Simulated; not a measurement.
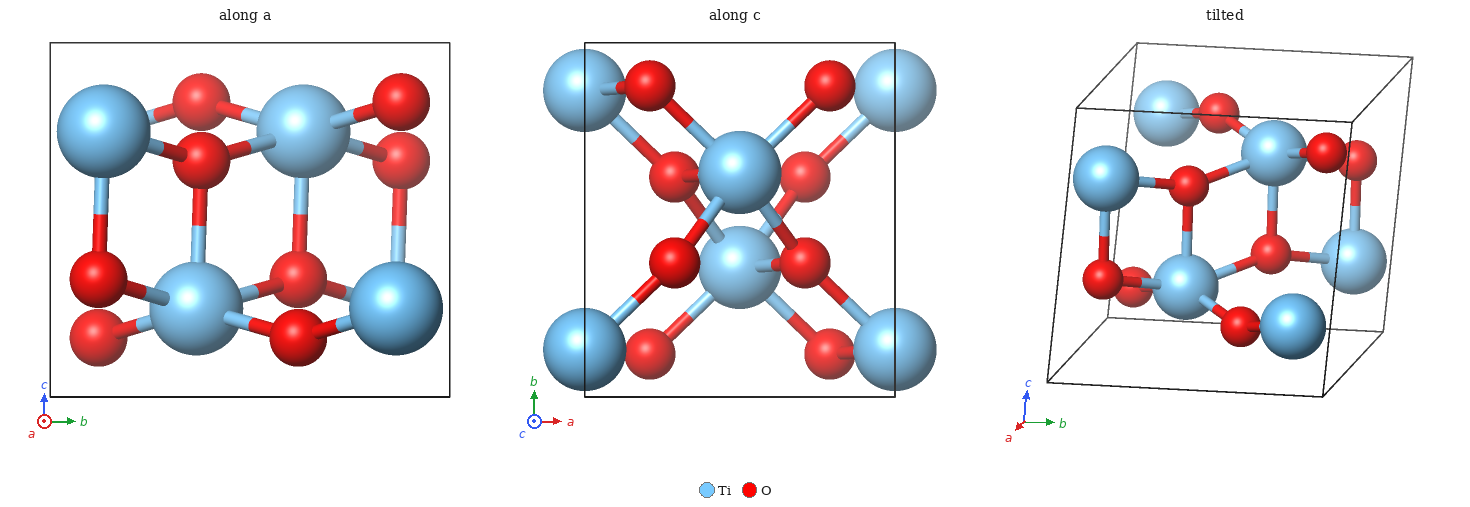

Ball-and-stick representation of a periodic structure, projected along the a axis, along the c axis and slightly off an axis. One conventional unit cell is framed, with atoms on its boundary repeated. Cell: a = 5.412 Å, b = 5.413 Å, c = 5.472 Å, α = 90.00°, β = 118.77°, γ = 90.00°.

- It has the composition TiO$_{2}$.
- The structure has C2/c (No. 15) symmetry and a base-centred monoclinic lattice.
- There are 12 atoms in the cell: 4 Ti, 8 O.
- Around each Ti lie six O in a distorted octahedral arrangement at about 1.9 to 2.0 Å. The coordination shell of O holds three Ti at about 1.9 to 2.0 Å. Not all metal-metal contacts are counted.
- The bonds build a three-dimensional framework.

The cell started as a structure listed in the Materials Project. Earlier steps of the study may have refined or changed the cell and positions. A calculation with the program used it as input.

Time and hardware: the PBE+U single point behind this (6 atoms in its input) took 15 s on one thread of Intel Xeon Platinum 8259CL (Skylake/Cascade Lake), with a peak memory of 0.54 GiB. The host was shared, so the time is rough. The program was a development build.
